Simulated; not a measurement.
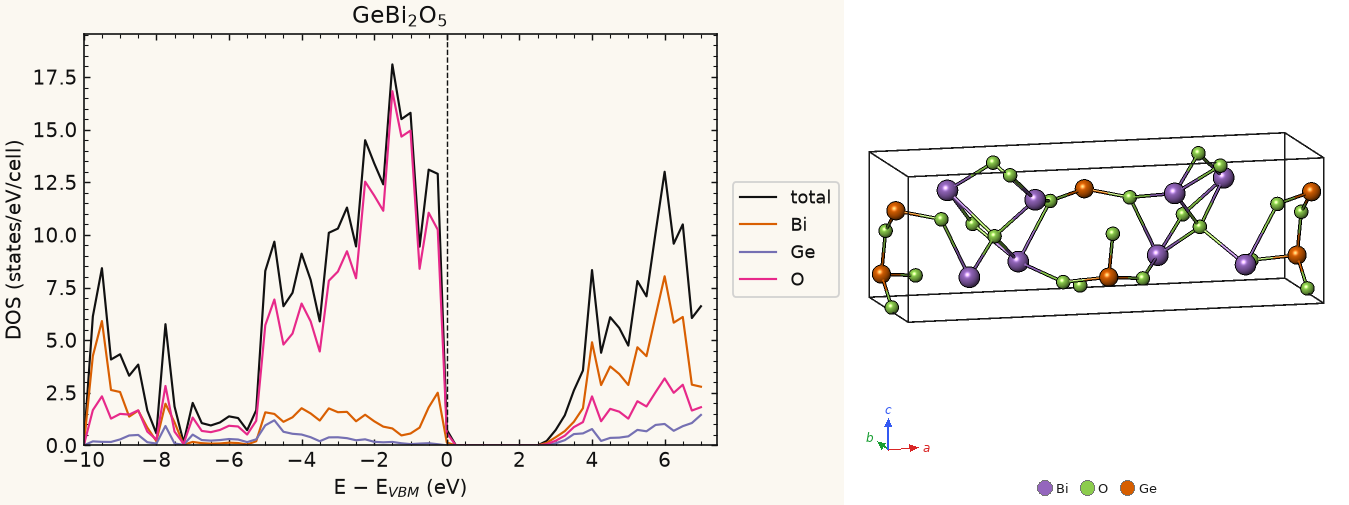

Density of states, beside the structure. Energies are counted from the top of the valence band. The partial curves are projected on Löwdin-orthogonalised atomic shells.

Calculation on GeBi₂O₅, space group Cmc2_1 (No. 36), 16 atoms in the cell, a database entry, rescaled.

Computed with an electronic-structure code: DFT with PBE, PAW plane waves, no spin polarisation, 5×5×5 k mesh.

Is there a gap at the Fermi level, and how wide?

Answer. There is a gap; over the k points computed it is 2.62 eV.

What is the character of the states on either side of the gap?

Answer. By projected weight, the top eV of the valence band is O (85 %) and Bi (15 %); the bottom eV of the conduction band is Bi (50 %), O (35 %) and Ge (20 %).

The atoms aren't at rest in this cell (largest force 0.8 eV/Å), so the relaxed material can differ. Spin-orbit coupling is left out, which matters for Bi.

Cost: the run behind this (16 atoms in its input) took 4.3 min of wall time on one thread (processor not recorded). The program was a development build.
